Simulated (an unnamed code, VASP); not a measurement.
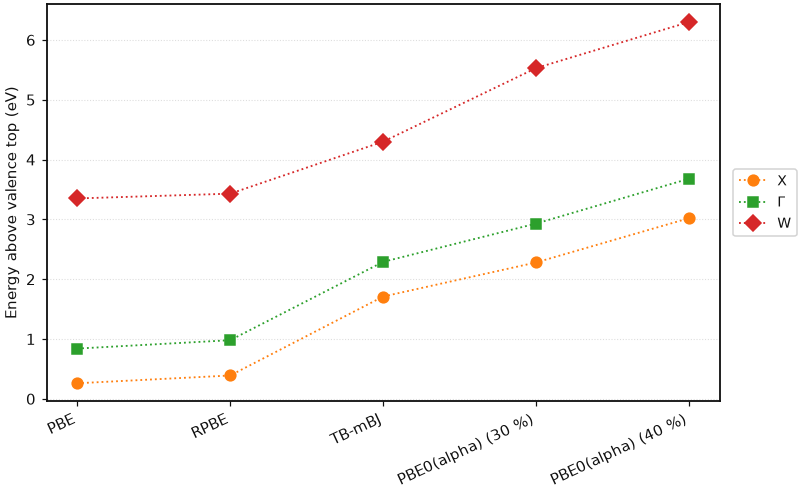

Lowest conduction level at each named k point, counted from the valence-band top at L, by several methods on one cell of rocksalt CdS, space group Fm-3m, 2 atoms in the primitive cell; cubic a = 5.506 Å. All runs are without spin-orbit coupling and carry no moments.

```
            method      program  X (eV)  Γ (eV)  W (eV)
               PBE      unnamed    0.26    0.84    3.35
              RPBE  unnamed LAPW    0.39    0.98    3.43
            TB-mBJ         VASP    1.71    2.29    4.30
PBE0(alpha) (30 %)         VASP    2.28    2.93    5.53
PBE0(alpha) (40 %)         VASP    3.02    3.68    6.30
```

### What does G0W0@PBE give? It was run as: PBE, VASP PAW PBE potentials, release 64 (Cd_GW, S_GW), 4×4×4 k mesh, 500 eV cutoff, Gaussian smearing of 0.01 eV (VASP 6.6.1), G0W0 with cutoff of the response function 200 eV, frequency points 48, empty bands 268 and GW iterations 1.

It starts from PBE, whose row gives 0.26 eV at X in another program. G0W0@PBE gives 0.82 eV at X, 1.46 eV at Γ and 4.04 eV at W, which is +0.56 eV from PBE at X.

### How do the methods rank at X?

From low to high: PBE 0.26, RPBE 0.39, G0W0@PBE 0.82, TB-mBJ 1.71, PBE0(alpha) (30 %) 2.28, PBE0(alpha) (40 %) 3.02 eV.

### Do the methods agree on which of these conduction levels is lowest?

Yes: all put it at X.

Settings. PBE: unnamed-code PAW, 8×8×8 k mesh, 420 eV cutoff, Gaussian smearing of 0.029 eV (unnamed code). RPBE: all-electron LAPW, 8×8×8 k mesh, Gaussian smearing of 0.1 eV (unnamed code). TB-mBJ: VASP PAW PBE potentials, release 64 (Cd, S), 8×8×8 k mesh, 520 eV cutoff, Fermi-Dirac smearing of 0.1 eV (VASP). PBE0(alpha) (30 %): VASP PAW PBE potentials, release 64 (Cd, S), 4×4×4 k mesh, 520 eV cutoff, Fermi-Dirac smearing of 0.05 eV (VASP 6.6.1). PBE0(alpha) (40 %): VASP PAW PBE potentials, release 64 (Cd, S), 4×4×4 k mesh, 520 eV cutoff, Fermi-Dirac smearing of 0.05 eV (VASP 6.6.1).

These are six of the 24 methods that were run on this cell. The runs come from different programs and meshes, which adds differences of its own. The usual form of CdS is wurtzite or zincblende. TB-mBJ, PBE0(alpha) (30 %) and PBE0(alpha) (40 %): the PAW data sets were made with another functional. LDA, GGA and most meta-GGA functionals understate gaps. PBE0(alpha) (30 %) and PBE0(alpha) (40 %): the k mesh is coarse, so the values aren't converged, least of all with exact exchange. G0W0@PBE: the k mesh is coarse, so the values aren't converged. G0W0@PBE: bands, screening cutoff and mesh are small and nothing is extrapolated, so the quasiparticle values aren't converged. TB-mBJ: this is a model potential built to give gaps, with no total energy. Shares of exact exchange of 40 % or more usually overstate gaps. The GW values are at finite bands, cutoffs and mesh, short of the basis limit.

Wall times: PBE single point in the unnamed code, 0.84 s on 2 threads; RPBE single point in the unnamed code, 5.7 s on one thread. Between them, the runs used 1 to 2 threads of various AMD EPYC, Arm Neoverse and Intel Xeon processors. The hosts were shared, so the times are rough. The unnamed code was a development build.
